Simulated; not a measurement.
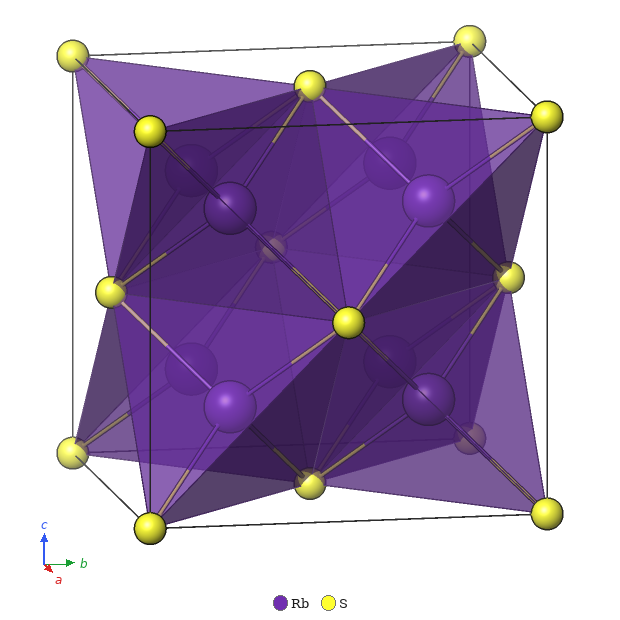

Polyhedra are drawn about Rb (bonds: Rb–S below 3.8 Å); other atoms are plain spheres.

System Rb2S (space group Fm-3m, No. 225); source of the atomic positions: a calculation's input that goes back to an entry of the Crystallography Open Database (an earlier step may have relaxed or displaced it).

Sharing among the drawn polyhedra:

```csv
site,polyhedron,corner-sharing neighbours,edge-sharing,face-sharing,bond (Å)
Rb,RbS4 tetrahedron,16,6,0,3.36
```

They form a three-dimensional framework of corner- and edge-sharing tetrahedra.

Run time: the calculation behind this was stopped at its time limit after 31 min of wall time on one NVIDIA H100 GPU, with 2 threads of AMD EPYC 7R13 (Zen 3). Shared host; development build.
